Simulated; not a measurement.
# SiO$_{2}$: what the fields show

Input file:

```
crystal:
  lattice:
    - [-6.51702593, 6.51702593, 2.624035535]
    - [6.51702593, -6.51702593, 2.624035535]
    - [6.51702593, 6.51702593, -2.624035535]
  atoms:
    - { symbol: Si, position: [0.21021096, 0.38130185, 0.59151281] }
    - { symbol: Si, position: [0.38130185, 0.78978904, 0.17109089] }
    - { symbol: Si, position: [0.61869815, 0.21021096, 0.82890911] }
    - { symbol: Si, position: [0.78978904, 0.38130185, 0.17109089] }
    - { symbol: Si, position: [0.21021096, 0.61869815, 0.82890911] }
    - { symbol: Si, position: [0.78978904, 0.61869815, 0.40848719] }
    - { symbol: Si, position: [0.38130185, 0.21021096, 0.59151281] }
    - { symbol: Si, position: [0.61869815, 0.78978904, 0.40848719] }
    - { symbol: O, position: [0.89285334, 0.10714666, 0.5] }
    - { symbol: O, position: [0.10714666, 0.60714666, 0.21429332] }
    - { symbol: O, position: [0.39285334, 0.89285334, 0.78570668] }
    - { symbol: O, position: [0.60714666, 0.39285334, 0.5] }
    - { symbol: O, position: [0.10714666, 0.89285334, 0.5] }
    - { symbol: O, position: [0.89285334, 0.39285334, 0.78570668] }
    - { symbol: O, position: [0.60714666, 0.10714666, 0.21429332] }
    - { symbol: O, position: [0.39285334, 0.60714666, 0.5] }
    - { symbol: O, position: [0.24303649, 0.5, 0.74303649] }
    - { symbol: O, position: [0.5, 0.75696351, 0.25696351] }
    - { symbol: O, position: [0.5, 0.24303649, 0.74303649] }
    - { symbol: O, position: [0.75696351, 0.5, 0.25696351] }
    - { symbol: O, position: [0.31326444, 0.31326444, 0.62652888] }
    - { symbol: O, position: [0.31326444, 0.68673556, 0.0] }
    - { symbol: O, position: [0.68673556, 0.31326444, 0.0] }
    - { symbol: O, position: [0.68673556, 0.68673556, 0.37347112] }
basis:
  ecutwfc: 500
kpoints:
  mp_grid: { grid: [6, 6, 6] }
hamiltonian:
  xc: r2scan
scf:
  occupations: { method: gaussian, width: 0.02 }
output:
  forces: true
  stress: true
  eigenvalues: true
  populations: true
  write_density: true
  write_potential: true
  elf: true
  volumetric_format: npy
```

Run with:

```sh
dft run input.yaml --threads 4 --pin off --max-ram 10240MiB --backend cpu --events-out ev --progress --plain --runs-dir out
```

Below, planes, directions and counts refer to the conventional cell (a = 13.03 Å, b = 13.03 Å, c = 5.25 Å, α = 90.00°, β = 90.00°, γ = 90.00°).

Space group I4/mmm; a cell that goes back to a database of computed crystals (as listed there, or changed since), not necessarily the ambient phase.

All numbers below come from an electronic-structure code, DFT r2SCAN, scalar-relativistic, plane waves, PAW.

Core electrons are frozen (PAW), and the valence fields are smoothed inside the atomic spheres.

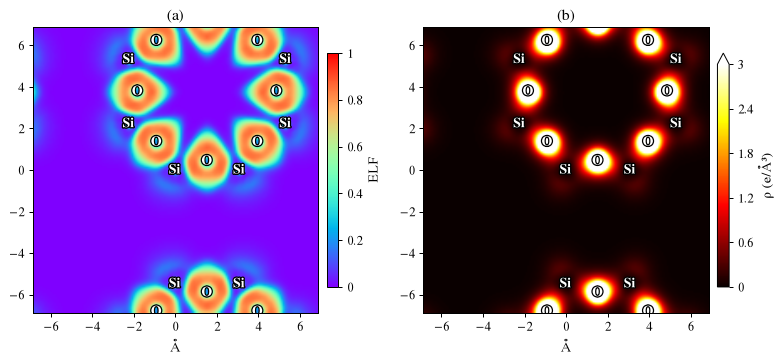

Figure 1. (a) electron localisation function; (b) valence pseudo-density on the (001) plane of the conventional cell.

### What does the map show?

- The plane passes through Si and O nuclei.
- Si–O (1.61 Å): ρ is about 1.3 e/Å³ halfway; the ELF peaks at about 0.85 between the atoms, as expected for a polar covalent bond.
- The density dies away to nearly zero in the voids.
- The ELF also peaks beside O, away from the bonds: lone-pair regions.

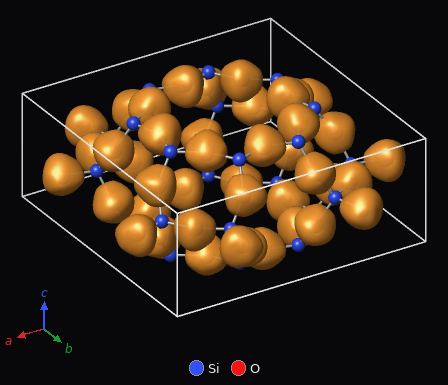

Figure 2. Isosurface of the electron localisation function at 0.7 (orange), seen at an oblique angle. Core shells and regions of very low density are left out. Sticks mark near contacts.

### What do the ELF domains correspond to?

At this value the surface marks out 32 regions on O in which the atom's valence shell and bonds are merged, counted in one cell of 48 atoms. Regions shared between cells count once.

### Metal or insulator at this level of theory?

It is gapped, with a Kohn–Sham gap of 6.3 eV at the computed k-points (the band edges may lie off the mesh, which would make the gap smaller).

Timing: the r2SCAN single point behind this (24 atoms in its input) needed 19 s (wall time) on 4 threads of AMD EPYC 9R45 (Zen 5), with a peak memory of 3.3 GiB. The host was shared, and the program was a development build.
